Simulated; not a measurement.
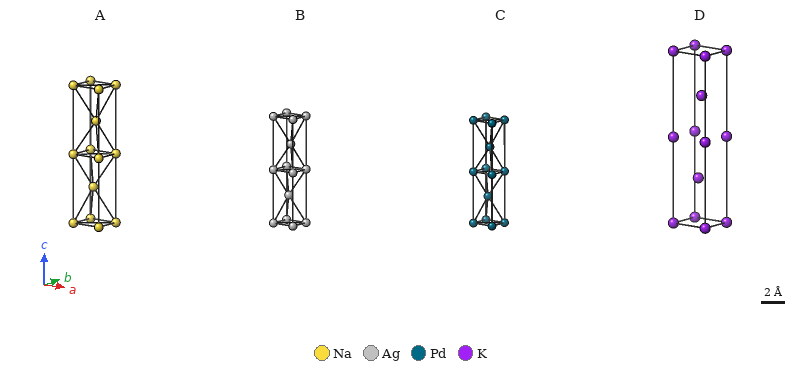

One structure type (space group P6_3/mmc for the parent) with different elements on its sites, each relaxed in cell and atoms to zero pressure (within 0.1 GPa). Style: ball-and-stick. Shown: the cell of the calculation, slightly off an axis.

Method: DFT PBEsol, scalar-relativistic, plane waves, PAW. Settings: plane-wave cutoff 420 eV; occupations gaussian; smearing width 0.1 eV; no spin polarisation. The k-mesh is chosen for each cell (12×12×4, 18×18×6).

Give the formulas, and rank the crystals by volume per atom, smallest first.

C = Pd (14.6 Å³), B = Ag (16.7 Å³), A = Na (36.4 Å³), D = K (71.2 Å³).

Which have a band gap?

Na: metallic; Ag: metallic; Pd: metallic; K: metallic.

Time and hardware: 4 of the runs behind this (PBEsol cell relaxation; inputs of 4 atoms) needed 26 to 96 s of wall time each, on one thread of AMD EPYC 7R43 (Zen 3) or Arm Neoverse V2. The hosts were shared, and the program was a development build.
